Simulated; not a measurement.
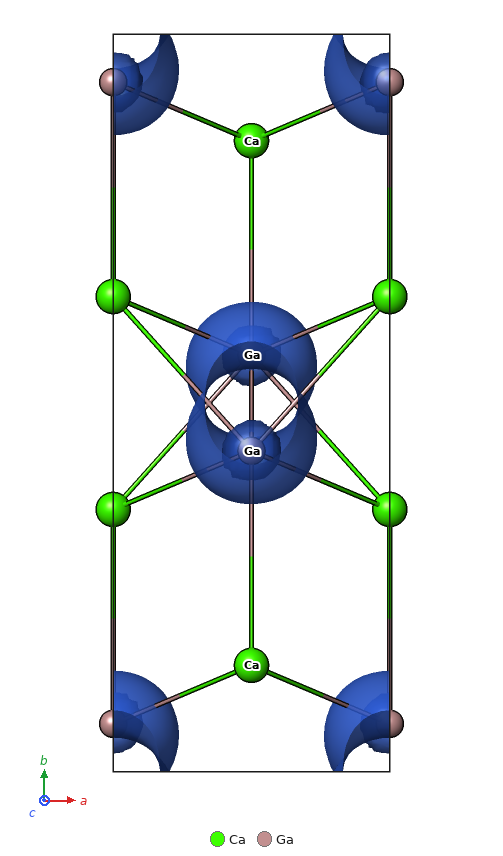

Figure. CaGa. Density of the Kohn–Sham states from −8.2 to −5.4 eV about the Fermi level (the lower third of the occupied valence band), scaled to one electron a cell: blue surface at 0.03 1/Å³, in the conventional cell seen along the c axis.

Space group Cmcm. The cell comes from a database of computed structures, not from a measurement.

All numbers below come from DFT PBE, scalar-relativistic, plane waves, PAW.

Core electrons are frozen (PAW), so the fields are smoothed inside the atomic spheres.

The calculation's input:

```
crystal:
  lattice:
    - [4.2495008, 0.0, 0.0]
    - [0.0, 0.0, -4.32819242]
    - [-2.1247504, 5.6663137718, 0.0]
  atoms:
    - { symbol: Ca, position: [0.64433862, 0.25, 0.28867724] }
    - { symbol: Ca, position: [0.35566138, 0.75, 0.71132276] }
    - { symbol: Ga, position: [0.93500502, 0.25, 0.87001004] }
    - { symbol: Ga, position: [0.06499498, 0.75, 0.12998996] }
basis:
  ecutwfc: 420
  fft_grid_basis: typed
kpoints:
  mp_grid: { grid: [8, 8, 8] }
hamiltonian:
  xc: pbe
  pseudopotentials: { kind: paw }
scf:
  occupations: { method: gaussian, width: 0.05 }
  n_extra_bands: 6
output:
  forces: true
  stress: false
  eigenvalues: true
  bader: false
  write_density: false
  volumetric_format: npy
  band_densities:
    - { e_range: [-0.25, 0.25] }
    - { e_range: [-1.2, 0.0] }
    - { e_range: [0.0, 1.2] }
    - { e_range: [-8.17, -5.44] }
    - { e_range: [-5.44, -2.72] }
    - { e_range: [-14.46, -14.04] }
    - { e_range: [-22.25, -22.06] }
  dos:
    e_range: [-30, 8]
    de: 0.02
    method: { smearing: { sigma: 0.03, scheme: gaussian } }
    projected: { site_lists: { Ca: [Ca], Ga: [Ga] } }
checkpoint:
  read: start.run
  write: ck
  compress: false
  write_wavefunctions: false
  write_every: 100000
```

Run with:

```sh
dft run input.yaml --threads 1 --pin off --max-ram 2560MiB --backend cpu --events-out ev --progress --plain --runs-dir out
```

The picture shows the conventional cell (a = 4.25 Å, b = 11.33 Å, c = 4.33 Å, α = 90.00°, β = 90.00°, γ = 90.00°).

### What is the character of these states?

Löwdin projections on the PAW files' atomic orbitals give Ga 4s (70 %), Ga 4p (20 %) and Ca 4s (10 %). At the bottom of an sp band the diffuse p orbitals of such a set take a share of s-like charge between the atoms, so the p share there is overstated. In space (atomic cells sized by Bader volumes) the density divides as Ga about 90 % and Ca about 10 %.

Cost of the run: 20 s on 1 thread of Arm Neoverse V1, on a shared host, peak memory 0.48 GiB.
